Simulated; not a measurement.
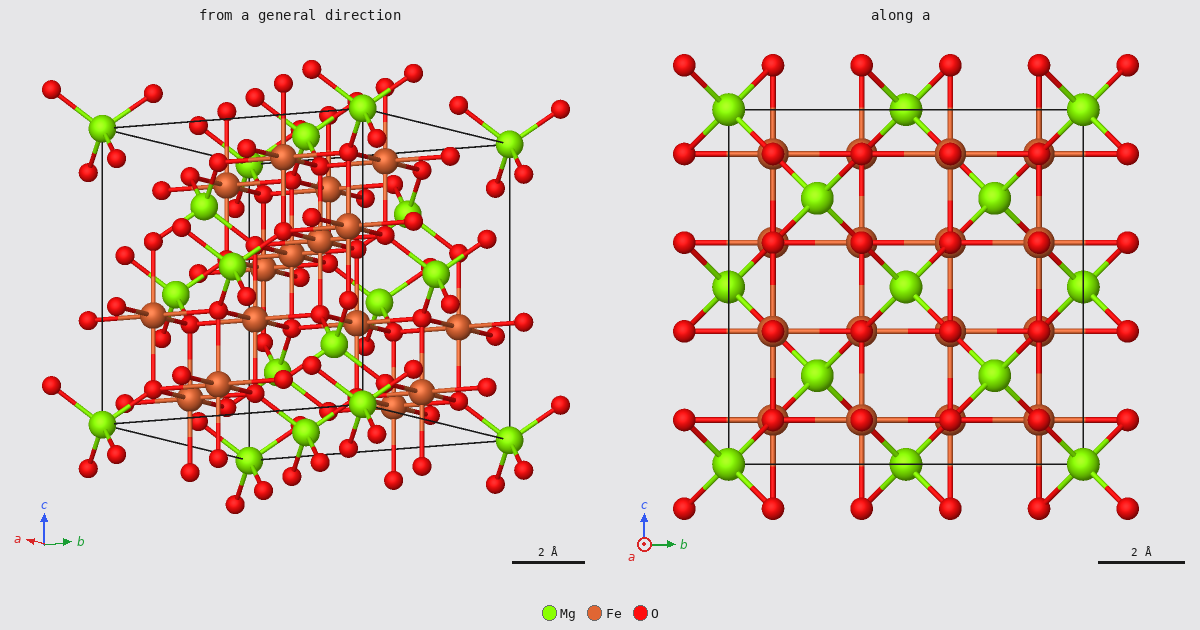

View from a general direction and along the a axis, drawn as a ball-and-stick model. Thin lines show the conventional unit cell, with boundary atoms drawn in all their periodic places. Some atoms of the next cells are drawn as well.

The composition is MgFe₂O₄.

Give the prototype.

Spinel.

Describe the environment of the Mg atoms.

Each Mg has four O in a tetrahedral arrangement at about 1.8 Å.

How do the bonded atoms link up through the crystal?

The bonds build a three-dimensional framework.

About the cell: it is a structure as deposited in the Crystallography Open Database, scaled to 98.9 % of the listed volume, and it is unrelaxed. It went into a calculation with the program.

At this level of theory the cell isn't at rest (compressed, at 13 GPa and force components up to 2.2 eV/Å), so its distances can differ from those at equilibrium, the more so the softer the solid.

The run behind this (14 atoms in its input) took 67 s (wall time) on 2 threads (processor not recorded). The program was a development build.
